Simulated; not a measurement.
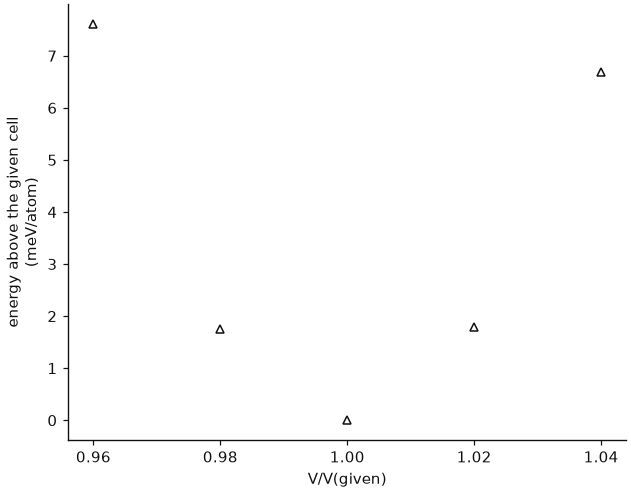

The plot gives the computed energy above the given cell against V/V(given) for SbAs, space group R-3m (No. 166).

Starting cell:
```
CELL_PARAMETERS angstrom
2.11950 1.22369 3.47413
-2.11950 1.22369 3.47413
0.00000 -2.44738 3.47413
ATOMIC_POSITIONS crystal
Sb 0.50000 0.50000 0.50000
As 0.00000 0.00000 0.00000
```

Method: plane-wave density functional theory, PAW datasets, Gaussian smearing 0.05 eV: equation of state, the given zero-pressure cell scaled in volume with shape and atoms relaxed (as far as symmetry leaves them free). Level: BLYP, no spin polarisation. The state reached is without moments.

exact exchange fraction 0; fraction rule fixed; exchange screening 0 1/Å; wave cutoff 420 eV; k mesh 8×8×8.

V(given) is 27.03 Å³/atom.

From this curve and the settings, what does the calculation give for the pressure at the same points?

The pressure falls from 2.40 GPa at V/V(given) 0.96 to −1.87 GPa at 1.04, and changes sign near 1.00.

```
V/V(given)  pressure (GPa)
      0.96            2.40
      0.98            1.12
      1.00            0.00
      1.02           -0.99
      1.04           -1.87
```

Limits of the calculation: no spin-orbit coupling, which matters for these elements.

Cost: 5 of the runs behind this (BLYP fixed-volume relaxation; inputs of 2 atoms) took 2.3 to 2.5 s of wall time each (median 2.4 s), on 4 threads of Arm Neoverse V1. Launch command: `dft run input.yaml --threads 4 --pin off --max-ram 8192MiB --backend cpu --events-out ev --progress --plain --runs-dir out`. The hosts were shared with other jobs. The program was a development build.
